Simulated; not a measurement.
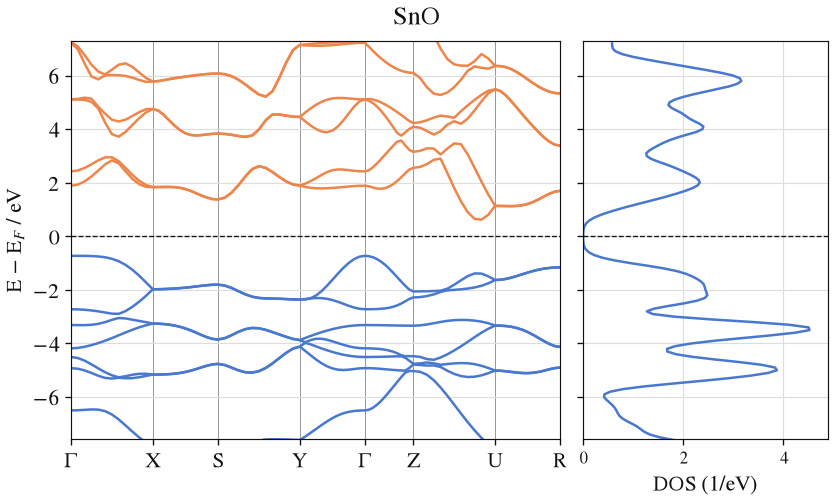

Describe the figure.

Band structure and density of states of SnO, space group Pmn2_1, 4 atoms in the cell (a = 3.36 Å, b = 5.67 Å, c = 4.22 Å, α = 90.00°, β = 90.00°, γ = 90.00°). Level of theory: LDA, all-electron LAPW, no spin polarisation, no spin-orbit coupling, 8×5×6 k mesh. Energies are counted from the Fermi level. The path runs straight from each named point to the next. The DOS curve is built from the levels of the k mesh with Gaussians 0.55 eV wide, which also blur the band edges; ripples of that width can come from the mesh.

A semiconductor. The gap along this path is 1.35 eV and indirect, from the valence-band top at Γ to the conduction-band bottom between Z and U; the smallest direct gap is 2.02 eV, between Z and U. The top valence level at Γ is a single band, not degenerate (spin aside). The top valence band spans 1.6 eV and the lowest conduction band 2.3 eV. The direct gaps are 2.77 eV at U, 2.86 eV at R and 4.25 eV at Y.

LDA, GGA and most meta-GGA functionals understate gaps. The cell is at −5 GPa in this functional. The usual form of SnO is litharge (tetragonal). In reduced coordinates of the cell that was run, X is (−0.5, 0, 0), S is (−0.5, 0, −0.5), Y is (0, 0, −0.5), Z is (0, −0.5, 0), U is (−0.5, −0.5, 0) and R is (−0.5, −0.5, −0.5).

Timing: the LDA band structure behind this (4 atoms in its input) took 40 s of wall time on 2 threads of Intel Xeon 6975P-C (Granite Rapids), with a peak memory of 0.65 GiB. Launch command: `dft run input.yaml --threads 2 --pin off --max-ram 8192MiB --backend cpu --events-out ev --progress --plain --runs-dir out`. The host was shared, so the time is rough. The program was a development build.
